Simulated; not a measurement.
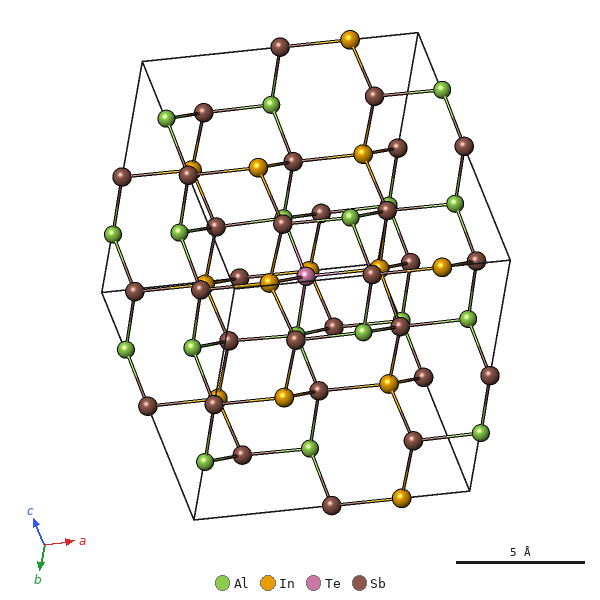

We look at a ball-and-stick model of the crystal from a general direction. The supercell is outlined; an atom on or near a face, edge or corner is repeated at each equivalent position. The host is AlInSb$_{2}$, in a cell of 32 sites, and the cell carries a charge of +1.

Q: Spot the defect.

A: Tellurium on an antimony site (a substitutional impurity). It is bonded to two Al and two In in a distorted tetrahedral arrangement (about 2.8 Å to Al, 3.0 Å to In).

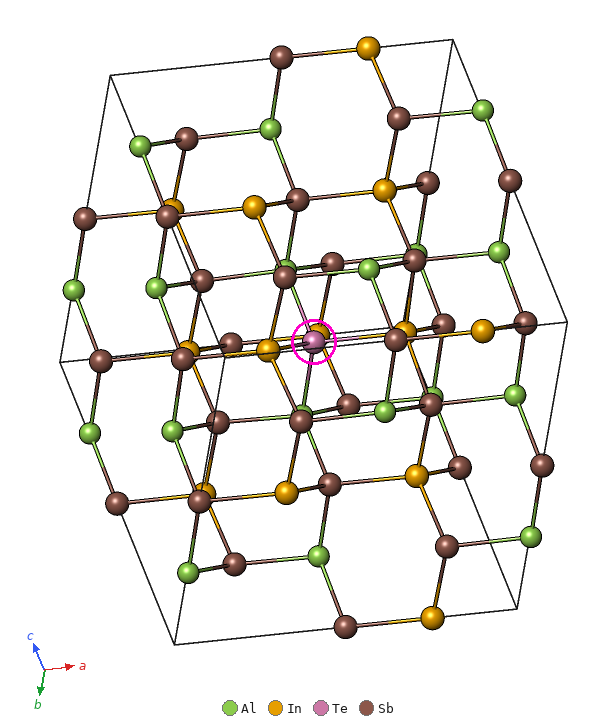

The same cell with a ring at the defect's site.

The atoms were relaxed in the host's cell with DFT PBE, scalar-relativistic, plane waves, PAW.

Timing: the PBE relaxation behind this (32 atoms in its input) needed 72 s on 4 threads of virtual AMD Turin (Zen 5), with a peak memory of 3.4 GiB. The machine was shared, and the program was a development build.
